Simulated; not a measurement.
Consider this structure.

```cif
data_structure
_symmetry_space_group_name_H-M 'P 63/m m c'
_symmetry_Int_Tables_number 194
_cell_length_a 4.1825
_cell_length_b 4.1825
_cell_length_c 6.8083
_cell_angle_alpha 90.000
_cell_angle_beta 90.000
_cell_angle_gamma 120.000
_cell_volume 103.14
loop_
_atom_site_label
_atom_site_type_symbol
_atom_site_symmetry_multiplicity
_atom_site_Wyckoff_symbol
_atom_site_fract_x
_atom_site_fract_y
_atom_site_fract_z
_atom_site_occupancy
Mg1 Mg 2 a 0.00000 0.00000 0.50000 1
Te1 Te 2 c 0.33333 0.66667 0.25000 1
```

### Characterise the structure given above.

Composition: MgTe. It is primitive hexagonal, space group P6_3/mmc (No. 194). The structure is of the kind named nickel arsenide (NiAs) type. One cell contains 2 Mg, 2 Te, 4 atoms in all. Each Mg atom is coordinated by six Te in an octahedral arrangement at 2.95 Å. Around each Te lie six Mg in a distorted trigonal prismatic arrangement at 2.95 Å. The bonds build a three-dimensional framework.

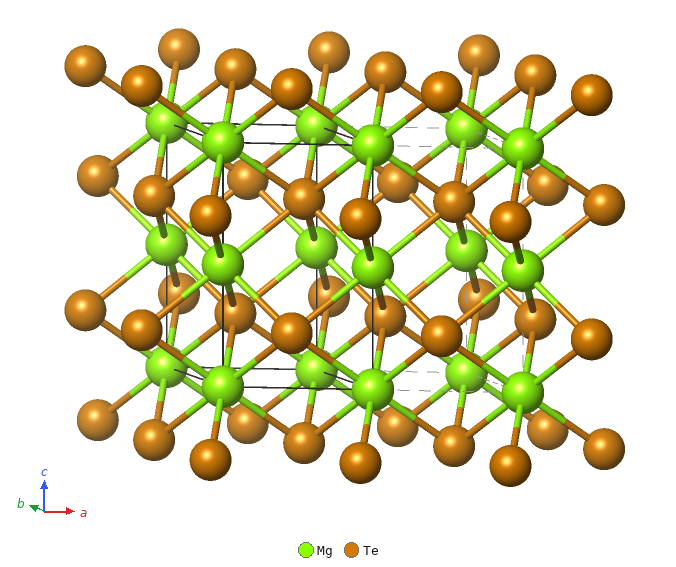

An orthographic ball-and-stick view of the structure, slightly off an axis. The structure is repeated 2×1×1 times; solid lines mark one conventional unit cell. The first bonded neighbours in the surrounding cells are also shown.

It derives from a structure listed in the Materials Project. Earlier steps of the study may have refined or changed the cell and positions. It was run through an electronic-structure code as a DFT input.

Cost: a run of the calculation behind this (4 atoms in its input, 2 SCF iterations) took 13 s of wall time on one thread of Arm Neoverse V1, with a peak memory of 0.36 GiB. Command: `dft run input.yaml --threads 1 --pin off --max-ram 2560MiB --backend cpu --events-out ev --progress --plain --runs-dir out`. The host was shared, and the program was a development build.
